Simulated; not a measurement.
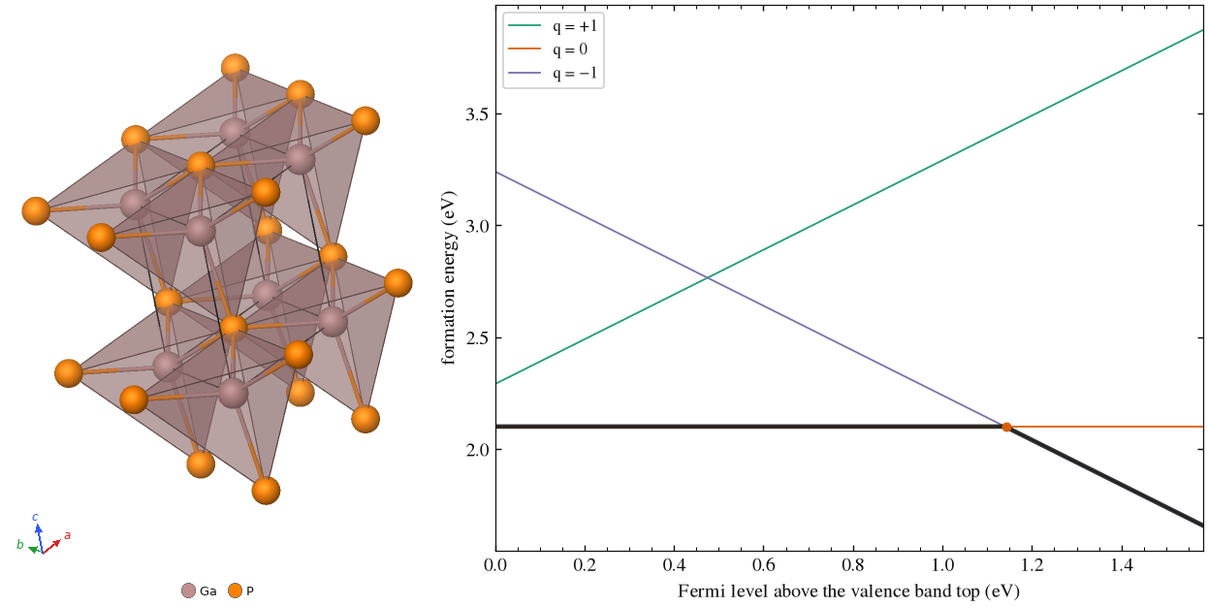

Calculation: charge states of a point defect in a periodic supercell, each relaxed, energies over the elements' standard states with the Fermi level at the host's valence band top, point-charge and potential alignment terms added, no band filling term, levels over that top; plane waves with PAW datasets; energies extrapolated to zero smearing. Level: PBE, allowed.

| setting | value |
| --- | --- |
| host atoms in supercell | 16 |
| wave cutoff | 420 eV |
| k mesh | 3×3×3 |
| occupations | Gaussian |
| smearing width | 0.01 eV |
| k shift | (0, 0, 0) (mesh steps) |
| start displacement | 0 Å |
| defect kind | interstitial |
| added element | H |
| defect place | (0.5, 0.5, 0.5) (fraction of the host cell vector) |
| host gap | 1.583 eV |
| static dielectric xx yy zz | (12.85, 12.85, 12.85) |

Cell as given: a = 3.893 Å, b = 3.893 Å, c = 3.893 Å, α = 60.00°, β = 60.00°, γ = 60.00°; 2 atoms.

**Figure.** Formation energy of each charge state against the Fermi level for interstitial (added H) in GaP. The thick line follows the lowest charge state; the axis spans the host's computed gap. The cell is drawn beside the plot.

The stable charge changes at 1.14 eV (0/−1) above the valence band top. Of the charges run, the lowest is 0 at the valence band top, 0 at mid-gap and −1 at the conduction band bottom, 1.58 eV higher. With the Fermi level at mid-gap the formation energy is 2.1 eV against the elements' standard states.

Note: a crossing between the sampled k points may be missed; charged cell in a neutralising background; coarse k mesh; fractional moment from partly filled bands; narrow smearing for a metal; odd k mesh can miss points on the zone edge; potential alignment in doubt; small supercell; symmetry that the supercell leaves at the site kept.

Wall-clock times: PBE single point (16 atoms), 2 s; PBE relaxation (3 runs, 17 atoms), 6.1 to 14 s each. They ran on 4 threads of Intel Xeon 6975P-C (Granite Rapids). Launch command: `dft run input.yaml --threads 4 --pin off --max-ram 8192MiB --backend cpu --events-out ev --progress --plain --runs-dir out`. This isn't a like-for-like benchmark. The machines were shared, so the times are rough. The program was a development build.
